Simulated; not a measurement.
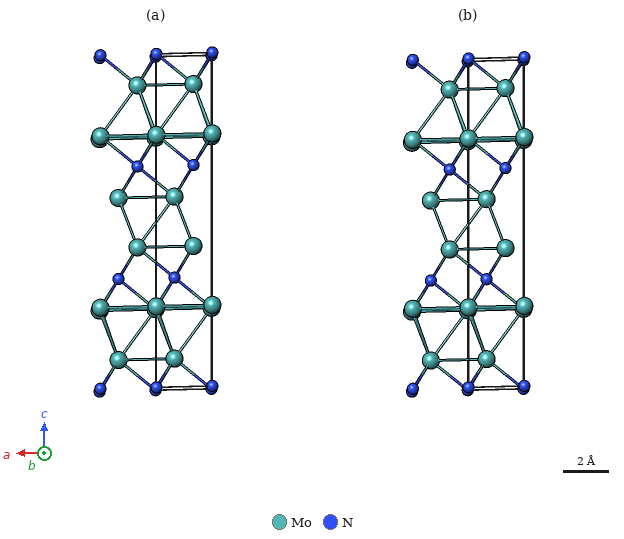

The structure of a crystal of Mo2N (set up in R-3m) before (left) and after (right) a relaxation, at one scale.

Style: ball-and-stick. Shown: the conventional cell (3 times the calculation's cell), repeated 2 × 1 × 1 with one cell outlined, from a free direction. Lengths and directions refer to the drawn axes.

The run lets cell and atoms move.

Theory: Kohn-Sham DFT of a periodic cell, PBEsol, built-in PAW.

The input:
```yaml
crystal:
  lattice:
    - [1.4407811828, 0.8318354037, 5.0020960731]
    - [-1.4407811828, 0.8318354037, 5.0020960731]
    - [0.0, -1.6636708075, 5.0020960731]
  atoms:
    - { symbol: Mo, position: [0.75710852, 0.75710852, 0.75710852] }
    - { symbol: Mo, position: [0.24289148, 0.24289148, 0.24289148] }
    - { symbol: "N", position: [0.0, 0.0, 0.0] }
hamiltonian:
  xc: pbesol
  pseudopotentials: { kind: paw }
kpoints:
  mp_grid: { grid: [8, 8, 8] }
scf:
  occupations: { method: fermi_dirac, width: 0.05 }
output:
  forces: true
  stress: true
  eigenvalues: true
relax:
  f_tol: 0.01
  max_steps: 40
  cell: { stress_tol: 0.05 }
```

Command:
```bash
dft run input.yaml --threads 2 --pin off --max-ram 5632MiB --backend cpu --events-out ev --progress --plain --runs-dir out
```

Summarise the run.

Answer. The largest moves relative to the cell, 0.005 Å, are those of Mo atoms. N stays in place. Cell: a = b 2.882 → 2.872 Å (−0.3 %), c 15.006 → 14.796 Å (−1.4 %). Volume −2.1 %. Some distances before and after: Mo–Mo 2.829 → 2.807 Å, Mo–N 2.147 → 2.128 Å, Mo–Mo 2.882 → 2.872 Å. The space group stays R-3m (No. 166). Over 4 accepted moves (7 points after the start) the energy falls by 20.8 meV per cell of the calculation. The largest force component goes from 0.26 to under 0.0001 eV/Å. Pressure: −7.01 GPa at the start and 0.00 GPa at the end. The line search rejected the trial step at point 1 of the run, counted from 0. The SCF was repeated twice at an unchanged geometry on a basis and grid sized afresh for the cell, which shifted the energy by 1.1 meV per cell of the calculation at most. At step 1 the optimiser overshot: the energy rose above the start, and later steps came back.

A run of the PBEsol cell relaxation behind this (3 atoms in its input) took 10 s on 2 threads of Arm Neoverse V2, with a peak memory of 0.34 GiB. The host was shared with other jobs. The program was a development build.
